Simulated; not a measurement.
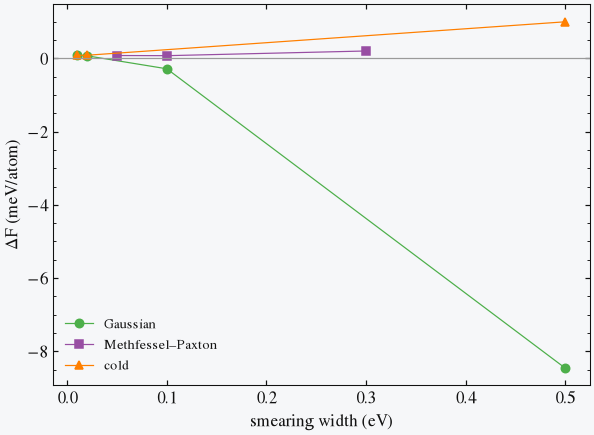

Free energy against smearing width for several smearing schemes.
System: Si (Ia-3, 8 atoms in the cell).
Method: DFT PBE, scalar-relativistic, plane waves, PAW; cutoff 420 eV, 8×8×8 k-mesh.
ΔF is counted from the tetrahedron result.

**How far does each scheme shift the free energy at its largest width?**

Gaussian smearing: −8.5 meV/atom at 0.5 eV. Methfessel–Paxton smearing: within 1 meV/atom of zero at 0.3 eV. Cold smearing: 1 meV/atom at 0.5 eV. Plain smearing lowers the free energy by a term of second order in the width; Methfessel–Paxton and cold smearing are built to cancel that term.

Timing: 11 timed runs behind this (PBE single point; inputs of 8 atoms) needed 3.1 to 5.2 s of wall time each (median 3.7 s), on 2 threads of Intel Xeon at 2.7 GHz. The hosts were shared, and the program was a development build.
